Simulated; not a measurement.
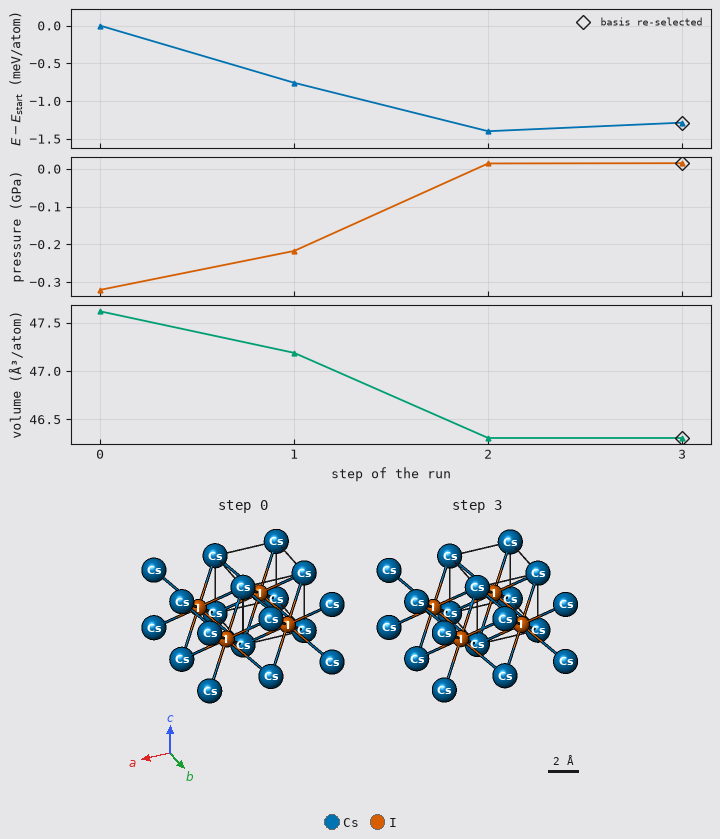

First and last geometry of a relaxation of solid CsI (set up in Pm-3m), with the history of the run. Style: ball-and-stick. Shown: the cell of the calculation, repeated 2 × 2 × 1 with one cell outlined, from a free direction.

The run lets cell and atoms move.

Level of theory: Kohn-Sham DFT of a periodic cell, PBEsol0, built-in PAW.

Input file:
```yaml
crystal:
  lattice:
    - [4.5667, 0.0, 0.0]
    - [0.0, 4.5667, 0.0]
    - [0.0, 0.0, 4.5667]
  atoms:
    - { symbol: Cs, position: [0.0, 0.0, 0.0] }
    - { symbol: I, position: [0.5, 0.5, 0.5] }
hamiltonian:
  xc: { exchange: pbesol, correlation: pbesol, exx: { coeff: 0.25 } }
  pseudopotentials: { kind: paw }
kpoints:
  mp_grid: { grid: [3, 3, 3] }
scf:
  occupations: { method: fermi_dirac, width: 0.05 }
output:
  forces: true
  stress: true
  eigenvalues: true
relax:
  f_tol: 0.01
  max_steps: 40
  cell: { stress_tol: 0.05 }
```

Run as
```bash
dft run input.yaml --threads 2 --pin off --max-ram 5632MiB --backend cpu --events-out ev --progress --plain --runs-dir out
```

What do the curves and the structures tell?

Answer. It converged. The energy falls by 1.3 meV per atom in 2 accepted moves (3 points after the start). All forces vanish by symmetry, so only the cell relaxes. Pressure: −0.32 GPa at the start and 0.01 GPa at the end. The SCF was repeated once at an unchanged geometry on a basis and grid sized afresh for the cell, which shifted the energy by 0.1 meV per atom at most. The atoms keep their places relative to the cell (all moves are under 0.005 Å). Cell: a = b = c 4.567 → 4.524 Å (−0.9 %). Volume −2.8 %. Near-neighbour distances that change, for instance: Cs–I 3.955 → 3.918 Å. The space group stays Pm-3m (No. 221). Cost: 52 s on 2 threads of Intel(R) Xeon(R) Processor @ 2.70GHz (shared host), peak memory 0.83 GiB.
